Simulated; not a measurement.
**B$_{16}$P$_{16}$C (cell charge +2, with a compensating background) (cell with a defect): density, localisation and related maps**

```yaml
crystal:
  lattice:
    - [-4.54819, 4.54819, -4.54819]
    - [4.54819, -4.54819, -4.54819]
    - [-4.54819, -4.54819, 4.54819]
  atoms:
    - { symbol: B, position: [0.00139, 0.25012, 0.74535] }
    - { symbol: B, position: [0.74319, 0.25012, 0.00355] }
    - { symbol: B, position: [0.46453, 0.25013, 0.23211] }
    - { symbol: B, position: [0.24416, 0.99881, 0.73959] }
    - { symbol: B, position: [0.23006, 0.25013, 0.46662] }
    - { symbol: B, position: [0.98389, 0.99489, 0.98607] }
    - { symbol: B, position: [0.73742, 0.99884, 0.24634] }
    - { symbol: B, position: [0.48963, 0.74110, 0.74439] }
    - { symbol: B, position: [0.50409, 0.97948, 0.50633] }
    - { symbol: B, position: [0.25118, 0.75912, 0.00082] }
    - { symbol: B, position: [0.99865, 0.75913, 0.25340] }
    - { symbol: B, position: [0.77472, 0.52073, 0.77695] }
    - { symbol: B, position: [0.74218, 0.74112, 0.49181] }
    - { symbol: B, position: [0.49546, 0.50143, 0.99089] }
    - { symbol: B, position: [0.23912, 0.50533, 0.24130] }
    - { symbol: B, position: [0.98869, 0.50140, 0.49762] }
    - { symbol: P, position: [0.01024, 0.50552, 0.75372] }
    - { symbol: P, position: [0.75158, 0.50557, 0.01249] }
    - { symbol: P, position: [0.48649, 0.50698, 0.23688] }
    - { symbol: P, position: [0.25234, 0.25012, 0.73709] }
    - { symbol: P, position: [0.23472, 0.50697, 0.48869] }
    - { symbol: P, position: [0.99254, 0.25011, 0.99471] }
    - { symbol: P, position: [0.73489, 0.25012, 0.25444] }
    - { symbol: P, position: [0.49613, 0.99466, 0.75704] }
    - { symbol: P, position: [0.57128, 0.25010, 0.57369] }
    - { symbol: P, position: [0.22963, 0.99325, 0.98003] }
    - { symbol: P, position: [0.97788, 0.99326, 0.23183] }
    - { symbol: P, position: [0.73735, 0.74337, 0.73955] }
    - { symbol: P, position: [0.75484, 0.99472, 0.49832] }
    - { symbol: P, position: [0.49356, 0.75011, 0.99575] }
    - { symbol: P, position: [0.24410, 0.75685, 0.24629] }
    - { symbol: P, position: [0.99356, 0.75012, 0.49576] }
    - { symbol: C, position: [0.38685, 0.25014, 0.38889] }
```

The calculation used an electronic-structure code, DFT PBE, scalar-relativistic, plane waves, PAW.

The density is the valence pseudo-density of a PAW calculation; it isn't the true density close to the nuclei.

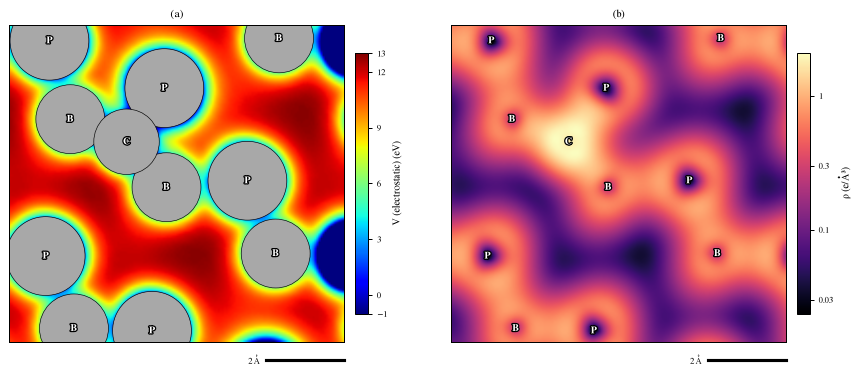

Figure 1. (a) electrostatic potential energy of an electron; (b) valence electron density on the (010) plane of the calculation cell. Grey discs cover the atomic cores in the potential map.

Q: Describe what can be read from this map.

A: Atoms in the plane: B, P and C. B–C (1.55 Å): ρ is about 1.4 e/Å³ halfway. P–C (1.68 Å): ρ at the midpoint is about 1.5 e/Å³. B–P (2.00 Å): ρ at the midpoint is about 0.84 e/Å³. B–P (2.08 Å): the density is about 0.74 e/Å³ at the midpoint. Between the atoms the lowest density in this plane is 0.04 e/Å³. Outside the cores the potential energy rises away from the atoms and is highest about 1.9 Å from the nearest atoms; its zero is arbitrary.

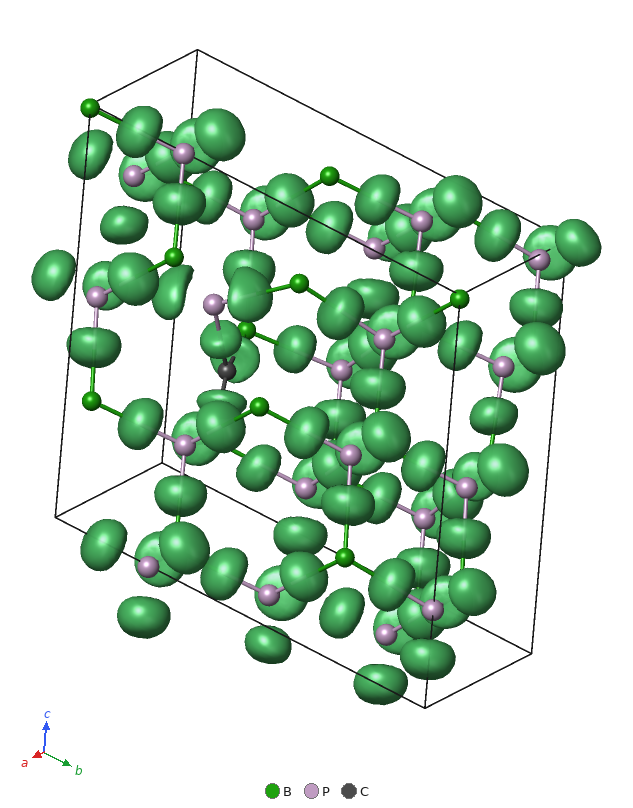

Figure 2. Isosurface of the electron localisation function at 0.85 (green), seen slightly off an axis. Core shells and regions of very low density are left out. Sticks mark near contacts.

Q: Identify the bonds, lone pairs and shells in this picture.

A: The surface consists of two regions between bonded B–C atoms (shared pairs), 62 regions between bonded B–P atoms (shared pairs) and one region between bonded C–P atoms (shared pairs), counted in one cell of 33 atoms. Regions shared between cells count once.


B–C (1.55 Å): the ELF peaks at about 0.90 between the atoms; a covalent bond. P–C (1.68 Å): the ELF peaks at about 0.95 between the atoms (a covalent bond).

Q: Does the calculation make it a metal, or give it a gap?

A: It is gapped, with a Kohn–Sham gap of 0.66 eV at the computed k-points (the band edges may lie off the mesh, which would make the gap smaller).

The PBE relaxation behind this (33 atoms in its input) took 26 s of wall time on 4 threads of AMD EPYC 7B13 (Zen 3), with a peak memory of 1 GiB. Launch command: `dft run input.yaml --threads 4 --pin off --max-ram 10240MiB --backend cpu --events-out ev --progress --plain --runs-dir out`. The host was shared, and the program was a development build.
